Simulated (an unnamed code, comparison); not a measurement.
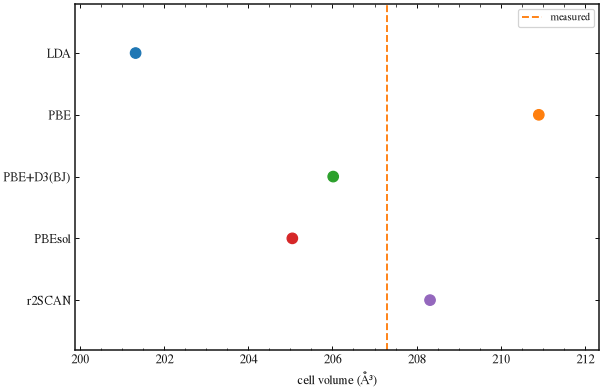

Computed with the unnamed code: density functional and related methods for the ideal system with static nuclei, beside a published experiment.

- measurement temperature: 300 K

Figure. Volume of the conventional cell by several levels of theory beside the measured value for ZrRe₂, space group P6_3/mmc (No. 194).

The measurement: powder XRD, Rietveld refinement; arc-melted polycrystal, not annealed.

Settings: LDA: 420 eV, k mesh 9×9×4, own relaxed cell; PBE: 420 eV, k mesh 9×9×4, own relaxed cell; PBE+D3(BJ): 420 eV, k mesh 9×9×4, own relaxed cell; PBEsol: 420 eV, k mesh 9×9×4, own relaxed cell; r2SCAN: 500 eV, k mesh 9×9×4, own relaxed cell.

The measured value is 207.3 Å³. Nearest: r2SCAN. From nearest to farthest: r2SCAN 208.3 (+0.5 %); PBE+D3(BJ) 206.0 (−0.6 %); PBEsol 205.0 (−1.1 %); PBE 210.9 (+1.7 %); LDA 201.3 (−2.9 %) (values in Å³). The measurement lies within the span of the levels: LDA falls short and PBE overshoots, the usual pattern of over- and underbinding.

Keep in mind: about the measurement: printed volume differs slightly from that given by the refined a and c (about 207.4); about the measurement and the calculation: same conventional cell with Z = 4; measured at 300 K, computed for static nuclei.

Notes kept with the whole set of runs made for this paper; some concern runs or levels that aren't shown here:
- Cells, moduli and phonons were computed without spin-orbit coupling.
- The levels differ in their occupations: smearing of 0.1 eV for LDA, PBE+D3(BJ), r2SCAN; smearing of 0.15 eV for PBE, PBEsol.
- A check of the database entry that serves as start cell says: differs from other determinations; not checked by hand. It is no reference to that extent; relaxed levels don't depend on it.

Timing: 10 of the runs behind this (unnamed code; inputs of 12 atoms) took 2.8 s to 22 min of wall time each (median 91 s), on 4 threads of various Arm Neoverse processors. Among them: PBEsol single point, 2.8 s; PBEsol cell relaxation (3 runs), 33 to 59 s each; LDA cell relaxation, 97 s; PBE cell relaxation, 2.2 min; PBEsol elastic-constant run, 10 min; PBE elastic-constant run, 22 min. This isn't a like-for-like benchmark. The hosts were shared with other jobs. The unnamed code was a development build.
